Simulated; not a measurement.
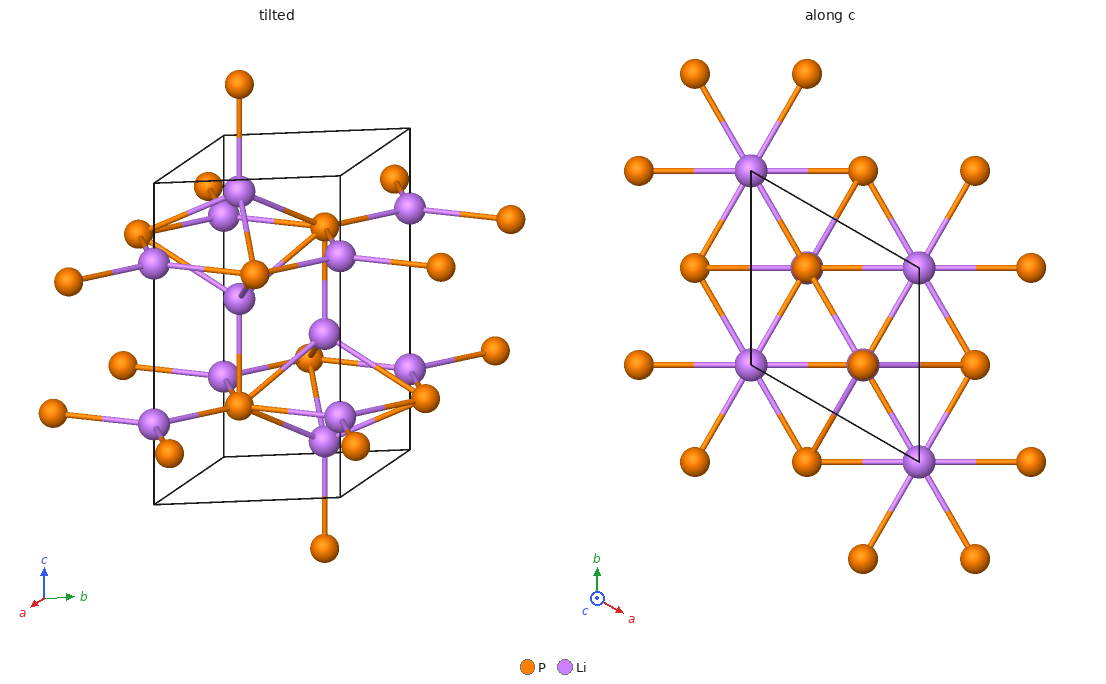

Structure drawing (ball-and-stick), viewed slightly off an axis and along the c axis. The parallelepiped is the conventional unit cell. Some atoms of the next cells are drawn as well.

Cell constants: a = 4.29 Å, b = 4.29 Å, c = 7.62 Å, α = 90.00°, β = 90.00°, γ = 120.00°.

The composition is Li₃P.

> Which space group does it belong to?

P6_3/mmc (No. 194), with P on 2d, Li on 2b and Li on 4f.

> Does the bonding give isolated units, chains, sheets or a framework?

The bonds build a three-dimensional framework.

The structure is a structure as deposited in the Crystallography Open Database, scaled to 101.8 % of the listed volume; no relaxation was done. A calculation with the program used it as input.

Timing: the run behind this (8 atoms in its input) took 64 s on one thread (processor not recorded). The program was a development build.
